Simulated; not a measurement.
**Nudged elastic band, with input and output: Sr4Ti5O12 (part 2 of 2)**

Sr4Ti5O12 (slab, 21 atoms in the cell); DFT PBE, scalar-relativistic, plane waves, PAW, PAW set soft_1, spin-polarised; cutoff 300 eV, 3×2×1 k-mesh, Fermi–Dirac smearing of 0.05 eV, collinear spins. The structure derives from an entry of the Crystallography Open Database. The run did not end well. One setting was made poor on purpose. The input holds or restrains some coordinates. It belongs to a series of runs on one base structure; here: band between the two ends.

Geometry of the input (Å; fractional positions):
```
5.5225  0.0000  0.0000
0.0000  7.8100  0.0000
0.0000  0.0000  15.1419
Sr 0.0000  0.0000  0.0660
Ti 0.5000  0.2500  0.0660
O  0.7305  0.2500  0.1518
O  0.2003  0.2500  0.1133
O  0.5000  0.0000  0.0660
Sr 0.5462  -0.0186  0.2570
Ti 0.0229  0.2500  0.2497
O  0.2996  0.2499  0.3264
O  0.7941  0.2499  0.3445
O  0.0277  0.0089  0.2280
Sr 0.0000  0.5000  0.0660
Ti 0.5000  0.7500  0.0660
O  0.7411  0.7500  0.1455
O  0.1990  0.7500  0.1098
O  0.5000  0.5000  0.0660
Sr 0.5463  0.5187  0.2569
Ti 0.0284  0.7500  0.2530
O  0.3072  0.7500  0.3083
O  0.7928  0.7501  0.3287
O  0.0277  0.4911  0.2280
Ti 0.5266  0.2497  0.4140
```

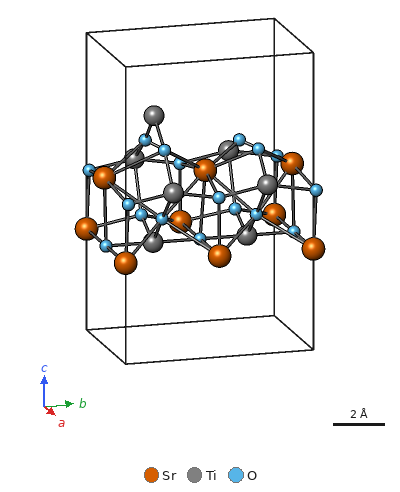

The starting structure (ball-and-stick view of the cell of the calculation, with the vacuum cut short, seen slightly off an axis). An atom can appear more than once, as a periodic image.

What the program printed, continued:
```
NEB image 4
preconditioner: auto → LDOS  [metal: Δε(μ)=0.016 eV  Ē_g=11.562 eV  σ=0.050 eV  W_gap=0.08  n_scr=116 (ndim 8)  ℏωp=14.5 eV  f_vac=0.460  D(μ)=19.83/eV (n_scr^D=138)]
spin=Collinear: LDOS preconditioning applied to the charge; magnetization (m = ρ↑ − ρ↓) channel mixes plain (no charge-response kernel on spin).
Mixer restart at iter 15: flushing history
spin-set hold released at iteration 15 (site moments contracting): the magnetisation degrees of freedom join the quasi-Newton model from the next iteration; the mixer history was flushed
  greatest PAW one-centre occupation: 0.999 electrons in one spin orbital (limit 2), on the Ti atom at site 1 (counted from 0), in its partial waves of l = 1
NSCF: frozen V_eff on 4 k-points
WARN: NEB end point (image 0): max|allowed force component| = 8.633e-2 eV/Å (the criterion of neb.relax_end_points is 1.000e-2). That is over neb.f_tol: it is no minimum, so the barrier can be far off. Relax it first
WARN: NEB end point (image 4): max|allowed force component| = 1.227e-1 eV/Å (the criterion of neb.relax_end_points is 1.000e-2). That is over neb.f_tol: it is no minimum, so the barrier can be far off. Relax it first
NEB image 1
preconditioner: auto → LDOS  [metal: Δε(μ)=0.016 eV  Ē_g=11.396 eV  σ=0.050 eV  W_gap=0.08  n_scr=116 (ndim 8)  ℏωp=14.5 eV  f_vac=0.460  D(μ)=15.56/eV (n_scr^D=100)]
spin=Collinear: LDOS preconditioning applied to the charge; magnetization (m = ρ↑ − ρ↓) channel mixes plain (no charge-response kernel on spin).
Mixer restart at iter 10: flushing history
spin-set hold released at iteration 10 (site moments contracting): the magnetisation degrees of freedom join the quasi-Newton model from the next iteration; the mixer history was flushed
[...]
SCF iter  74: F=-33502.629000 eV  HF=-33502.642684 eV  |F-HF|=1.37e-2  |Δ(HF+E_count)|=   5.62e-3  Δρ=1.35e-3 (↑9.42e-4 ↓1.35e-3)  dr2=3.01e-2  dr2_m=6.17e-3  M=2.605 μB ∫|m|=3.827 μB  β_m=0.22  ethr=2.02e-8  ⟨swp⟩=1.0  Hψ=2653  notcnv=0  recentre
SCF iter  75: F=-33502.640209 eV  HF=-33502.641715 eV  |F-HF|=1.51e-3  |Δ(HF+E_count)|=   9.69e-4  Δρ=1.13e-3 (↑8.06e-4 ↓1.13e-3)  dr2=1.40e-2  dr2_m=4.83e-3  M=2.646 μB ∫|m|=3.830 μB  β_m=0.04  ethr=2.02e-8  ⟨swp⟩=1.0  Hψ=2409  notcnv=0
SCF iter  76: F=-33502.648895 eV  HF=-33502.643422 eV  |F-HF|=5.47e-3  |Δ(HF+E_count)|=   1.71e-3  Δρ=7.98e-4 (↑7.12e-4 ↓7.98e-4)  dr2=2.76e-3  dr2_m=3.17e-3  M=2.681 μB ∫|m|=3.854 μB  β_m=0.60  ethr=2.02e-8  ⟨swp⟩=1.0  Hψ=2782  notcnv=0
Step failed. What follows is not a result of the run: it is the report of the last solve that finished, which converged after 33 SCF iterations.
Magnetization: 3.8377 μB (87.9189 up, 84.0811 down)
Absolute magnetization: 4.0682 μB (∫|ρ↑−ρ↓|, with the PAW one-centre terms)
Spin contamination: 0.0137 ħ² per cell (⟨S²⟩ above its minimum at these occupations)
Per-site moments (μB) at R_I (Å): [(0.012160153258772193, 0.9652230428410913), (0.19742265358782418, 0.7384101903699862), (0.006449813855881059, 0.7384101903699862), (-0.004092060508438984, 0.7404381704095552), (-0.001600901754681457, 0.8054062499999999), (0.007521980664992207, 0.9786438780492662), (0.0036739426024378612, 0.7154199485379389), (0.00183313556786059, 0.7154199485379389), (0.0016267726851333124, 0.7229442011130687), (0.0008357886417193845, 0.7874962662535916), (0.012160705033798834, 0.965245677257444), (0.21331997650553586, 0.7431505206337884), (0.008372519883510997, 0.7431505206337884), (-0.0053999856331309985, 0.7527183057673227), (-0.0016015244532750588, 0.8054062499999999), (0.00751434340931121, 0.9786412558647205), (0.14366407757655067, 0.7874803780588611), (-0.037481157300750995, 0.7483439421310434), (-0.03506865118149048, 0.751763205726893), (0.0008354125878259881, 0.7874803780588611), (0.844790691260897, 0.7483439421310434)]
Free energy (F): -33504.366812 eV
Harris-Foulkes:  -33504.366812 eV  (|F-HF|=1.92e-8)
Internal energy: -33504.327969 eV  (E = F + TS)
E sigma→0 (E₀):  -33504.347391 eV
Entropy (-TS):   -0.038843 eV (-1.850 meV/atom)
Fermi energy:    3.036644 eV
--- Per-component energies (eV) ---
  E_band       = -2551.574283
  E_kinetic    = 4406.537781
  E_local      = -69008.629850  (includes V_loc(G=0)·N_el)
  E_nonlocal   = 1830.554997
  E_hartree    = 32116.794130
  E_xc         = -2159.794707
  E_vxc        = -2469.925843  (∫ρ·V_xc dr)
  E_paw        = -17911.196753  (= ΣΔE_a)
  E_vpaw       = -1543.742051  (= ΣTr[D̂ρ^β])
  E_aug_tail   = 0.038042  (compensation charges beyond the density's cutoff)
  E_ewald      = 17221.368390
  E_smearing   = -0.038843  (= −TS)
  E_closure    = 0.000000  (closes the sum)
  Σ components = -33504.366812   (vs F -33504.366812, Δ=0.00e0)
--- Forces (eV/Å), atoms counted from 1 ---
  atom   1  Sr     0.46639801     0.05357303     0.24517462
  atom   2  Ti    -0.17403819     0.00033758     0.78806206
  atom   3  O     -0.09585729     0.00045755    -0.03896910
  atom   4  O      0.07371774    -0.00019180    -0.07557381
  atom   5  O     -0.20492746    -0.10561592    -1.49807111
  atom   6  Sr    -0.01911740     0.00866713     0.02548825
  atom   7  Ti    -0.00953795    -0.00016384     0.09258601
  atom   8  O     -0.01949126     0.00014212    -0.05963316
  atom   9  O      0.04346091     0.00008090    -0.02661402
  atom  10  O      0.02292233    -0.05203066    -0.03327885
  atom  11  Sr     0.46629663    -0.05374510     0.24566834
  atom  12  Ti    -0.31071508    -0.00026691     1.96673905
  atom  13  O     -0.09618992    -0.00024991    -0.01482662
  atom  14  O      0.07402275    -0.00017880    -0.12269485
  atom  15  O     -0.20478056     0.10589710    -1.49815419
  atom  16  Sr    -0.01894085    -0.00882039     0.02555867
  atom  17  Ti    -0.01372502     0.00040851     0.09238357
  atom  18  O      0.00778034     0.00022981     0.00523697
  atom  19  O     -0.00013499    -0.00006186    -0.00584939
  atom  20  O      0.02253932     0.05195512    -0.03377343
  atom  21  Ti    -0.00963827    -0.00043700    -0.07951934
  max |Σ_I F_I| component: 6.03e-5 eV/Å
--- Band table (eV; the first three rows and the last of 8) ---
  k-point 0 ↑: bands = ["-55.7348", "-55.3842", "-55.2316", "-55.1231", "-54.2941", "-32.1393", "-32.1129", "-32.0911", "-32.0205", "-31.9515", "-31.8536", "-31.7594", "-31.7256", "-31.7135", "-31.7062", "-31.6680", "-31.6679", "-31.6001", "-31.5440", "-31.5313", "-31.3471", "-30.7586", "-30.6710", "-30.6255", "-17.0046", "-16.7064", "-16.4201", "-16.0889", "-16.0296", "-15.9591", "-15.7578", "-15.5668", "-15.5048", "-15.3848", "-15.2664", "-14.5929", "-14.2911", "-14.1950", "-14.0202", "-13.9050", "-13.8516", "-13.7812", "-13.7320", "-13.6598", "-13.6330", "-13.3547", "-13.1161", "-12.7761", "-3.5128", "-3.4689", "-3.2786", "-3.2273", "-3.1391", "-2.8009", "-2.7717", "-2.5980", "-2.5758", "-2.4495", "-2.4123", "-2.1878", "-2.1850", "-2.1322", "-2.0854", "-1.9104", "-1.8122", "-1.3074", "-1.2523", "-1.1969", "-1.1534", "-1.0209", "-0.9773", "-0.8675", "-0.7952", "-0.6804", "-0.5399", "-0.5323", "-0.4173", "-0.3047", "-0.2698", "-0.0657", "0.2612", "0.2707", "0.4717", "0.8378", "2.0191", "2.2901", "2.7796", "2.8572", "3.0097", "3.4176", "3.5829", "3.6097", "4.0500", "4.2265", "4.2437", "4.4336", "4.5840", "4.6299", "4.6962", "4.7917", "4.8999", "5.0377", "5.0773", "5.3769", "5.5169", "5.6498", "6.1778", "6.3849"]
  k-point 1 ↑: bands = ["-55.7348", "-55.3842", "-55.2316", "-55.1231", "-54.2941", "-32.1285", "-32.1238", "-32.0908", "-32.0197", "-31.9516", "-31.8534", "-31.7411", "-31.7397", "-31.7118", "-31.7107", "-31.6679", "-31.6651", "-31.5983", "-31.5466", "-31.5357", "-31.3474", "-30.7585", "-30.6710", "-30.6262", "-16.8441", "-16.7908", "-16.3849", "-16.0220", "-15.9240", "-15.9166", "-15.7265", "-15.7264", "-15.5929", "-15.5616", "-15.3515", "-14.6206", "-14.2147", "-14.1892", "-14.0192", "-13.9555", "-13.7947", "-13.7944", "-13.7213", "-13.5794", "-13.4879", "-13.4592", "-13.1502", "-12.8074", "-3.4092", "-3.1780", "-3.1232", "-3.1014", "-2.7903", "-2.7901", "-2.6950", "-2.5810", "-2.5438", "-2.4297", "-2.3631", "-2.3493", "-2.3024", "-2.1341", "-2.0829", "-2.0358", "-1.9533", "-1.7556", "-1.6353", "-1.2786", "-1.2649", "-1.0821", "-0.8905", "-0.8526", "-0.7775", "-0.6819", "-0.5385", "-0.5055", "-0.4383", "-0.2480", "-0.1703", "-0.0062", "0.1432", "0.2348", "0.3760", "0.8618", "2.0661", "2.5638", "2.5945", "2.7648", "3.0035", "3.5328", "3.6108", "3.9973", "4.1481", "4.2485", "4.2508", "4.3242", "4.3567", "4.5561", "4.5975", "4.6628", "4.7017", "4.8328", "5.0622", "5.1744", "5.3288", "5.6190", "5.8782", "5.9994"]
  k-point 2 ↑: bands = ["-55.7348", "-55.3842", "-55.2316", "-55.1231", "-54.2941", "-32.1575", "-32.1065", "-32.0948", "-32.0218", "-31.9481", "-31.8429", "-31.7584", "-31.7236", "-31.7096", "-31.7078", "-31.6714", "-31.6678", "-31.5994", "-31.5448", "-31.5323", "-31.3469", "-30.7515", "-30.6708", "-30.6271", "-16.8885", "-16.7359", "-16.5170", "-16.3054", "-16.0636", "-15.8496", "-15.7310", "-15.6295", "-15.5755", "-15.5724", "-15.2116", "-14.6369", "-14.1970", "-14.0248", "-13.9844", "-13.9782", "-13.8459", "-13.7292", "-13.6422", "-13.5433", "-13.4876", "-13.3673", "-13.0771", "-12.7310", "-3.5250", "-3.4601", "-3.2383", "-3.2304", "-3.1934", "-3.0484", "-2.9339", "-2.8337", "-2.6260", "-2.4243", "-2.3837", "-2.2933", "-2.1833", "-2.1656", "-2.1199", "-1.9897", "-1.7063", "-1.5295", "-1.3386", "-1.2888", "-1.1066", "-1.0907", "-1.0513", "-0.9006", "-0.7778", "-0.7141", "-0.6428", "-0.4423", "-0.3252", "-0.3052", "-0.2061", "-0.0725", "0.2336", "0.3671", "0.4368", "0.7166", "2.1629", "2.7958", "2.8186", "3.0914", "3.3055", "3.4518", "3.6149", "3.6350", "3.8065", "3.9205", "3.9564", "4.2636", "4.4740", "4.6984", "4.7568", "4.9611", "4.9670", "5.0661", "5.1777", "5.4478", "5.5564", "5.7169", "5.9338", "6.3164"]
  k-point 3 ↓: bands = ["-55.5324", "-55.0692", "-54.9370", "-54.2883", "-53.9256", "-32.1077", "-32.1064", "-31.8567", "-31.8214", "-31.7996", "-31.7210", "-31.6871", "-31.6035", "-31.4937", "-31.4614", "-31.3424", "-31.2438", "-31.1473", "-30.8511", "-30.7453", "-30.6667", "-30.6212", "-30.3237", "-29.8160", "-16.7642", "-16.6803", "-16.3800", "-16.2283", "-16.2008", "-16.0681", "-15.7307", "-15.7208", "-15.5831", "-15.5604", "-15.2417", "-14.6449", "-14.0968", "-14.0573", "-13.9986", "-13.9404", "-13.7545", "-13.7050", "-13.5789", "-13.5400", "-13.4116", "-13.4064", "-13.0913", "-12.7563", "-3.3708", "-3.1473", "-3.0977", "-2.9524", "-2.9264", "-2.8959", "-2.8338", "-2.7370", "-2.5672", "-2.5605", "-2.3101", "-2.3003", "-2.2251", "-2.1966", "-2.0083", "-1.9271", "-1.8306", "-1.8096", "-1.7008", "-1.4211", "-1.1971", "-1.1056", "-1.0420", "-0.9517", "-0.7813", "-0.7493", "-0.5258", "-0.3747", "-0.3647", "-0.2506", "-0.1877", "-0.0134", "0.3017", "0.4042", "0.4433", "0.7304", "3.6424", "3.7618", "3.7897", "3.8738", "3.9501", "4.0158", "4.1962", "4.2466", "4.4501", "4.4511", "4.5393", "4.7182", "4.7557", "5.0017", "5.0410", "5.0447", "5.2287", "5.2652", "5.3910", "5.5524", "5.7583", "6.1152", "6.3136", "6.5911"]
End of that report.
Error: did not converge after 76 iterations: magnetization_residual = 3.17e-3 (threshold 1.00e-7), under the density mixer `msr1`, which `scf.mixing.algorithm: auto` chose by the deck's other keys (type `scf.mixing.algorithm: msr1` to keep it); raise `scf.max_iter`, which need not help a stalled SCF, or adjust the mixing (`scf.mixing`) or, under a smearing, its width (`scf.occupations.width`, in either direction: another width is another result); at 10 of the mixer's solves, the last at iteration 76, it left a direction of its history that read negative out of its fit (`negative_modes` in the `scf_iter` events has the course): raise `scf.max_iter`, or type `scf.mixing.negative_modes: fitted`, under which every direction is fitted and a run can close on a saddle point; under `broyden` a `scf.mixing.restart` policy that damps `beta` has them fitted too: type `damp_beta: false` with it to keep the rule; this run sums exchange and correlation on more points than the dense box has (`basis.xc_grid`), where a deck that converges on the dense box may not converge: try another level (where the key is left out runs that use forces, runs that use the stress, dielectric runs by a finite field, finite-displacement phonons, runs of phonons.displacement_patterns under a GGA or a meta-GGA, phonons by method: dfpt, dielectric runs by the response, runs on support functions, runs on PAW files under a meta-GGA or a hybrid on one, runs at kind: all_electron or under a hybrid on a GGA, runs under a text's formulas of a gradient, and runs on PAW files that evaluate rPW86 or Becke's exchange or LYP's correlation can take a finer level, which can go by the root key accuracy; a number is taken as typed), or, where it is served, `1`, the dense box, on which forces and the stress change with where the atoms sit on the grid; a lower level also moves a field's Born charges, by the response (dielectric, § Limitations, in the input reference) or by a finite field; under a meta-GGA, try another mixer (`scf.mixing.algorithm: anderson` or `broyden`); mind that the stability of the state on which such a run converges can go unchecked at the default of `scf.lower_state_search`; see `basis.xc_grid`, Limitations — the other mixer that `auto` picks from is left to try (`scf.mixing.algorithm: broyden`); it can need more iterations, either can converge an SCF that the other leaves open, and the two can end on different states; the input reference at `scf.mixing.algorithm` says more, and from which start to try it
```

Outcome:

| quantity | value |
| --- | --- |
| outcome | not converged |
| wall time | 4.3 min (CPU time 13 min) |
| peak memory | 2.3 GiB |

Diagnosis:

The run did not converge: “did not converge after 76 iterations: magnetization_residual = 3.17e-3 (threshold 1.00e-7), under the density mixer `msr1`, which `scf.mixing.algorithm: auto` chose by the deck's other keys (type `scf.mixing.algorithm: msr1` to keep it) …” Its last values aren't those of a finished run. Notes on the run: the cutoff is below the recommended one. A deliberately poor setting: low cutoff.

Hardware: 4 threads of Arm Neoverse V2. The host was shared with other jobs. The program was a development build.
